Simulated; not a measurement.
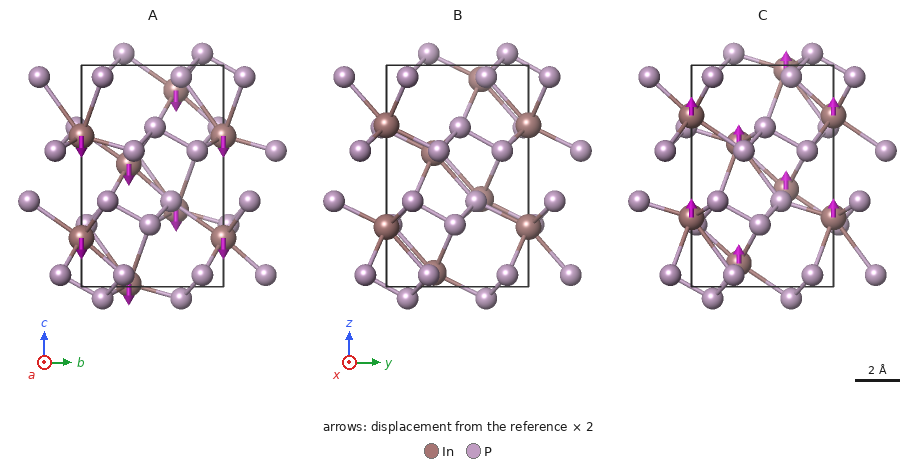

A scan of solid InP3 (R-3m): the whole In sublattice is shifted rigidly, along Cartesian [0 0 1], all else fixed. Style: ball-and-stick. Shown: the conventional cell (3 times the calculation's cell), along the a axis. Purple arrows: displacements from the reference. Lengths and directions refer to the drawn axes.

The calculation used DFT r2SCAN, scalar-relativistic, plane waves, PAW. (plane-wave cutoff 500 eV; k-point mesh 6 × 6 × 6; occupations gaussian; smearing width 0.15 eV; no spin polarisation). Energies (free energies at the smearing named) are counted from the relaxed crystal.

Order these geometries by energy, lowest first.

Answer. Lowest first: B (the displacement 0.00 Å, 0 meV/cell), C (the displacement 0.4375 Å, 739 meV/cell), A (the displacement −0.50 Å, 965 meV/cell). Over the whole scan: of the computed points the lowest is at the displacement 0.00 Å, 0 meV/cell. At the ends of the scan the energy is 965 meV/cell (−0.50 Å) and 965 meV/cell (0.50 Å). The curvature at zero is about 7.8 eV/Å² per cell. The well is symmetric. The distortion takes the space group from R-3m to R3m.

Timing: 9 of the runs behind this (r2SCAN single point; inputs of 8 atoms) took 10 to 18 s of wall time each (median 15 s), on 2 threads of virtual AMD Turin (Zen 5). Launch command: `dft run input.yaml --threads 2 --pin off --max-ram 5120MiB --backend cpu --events-out ev --progress --plain --runs-dir out`. The hosts were shared, and the program was a development build.
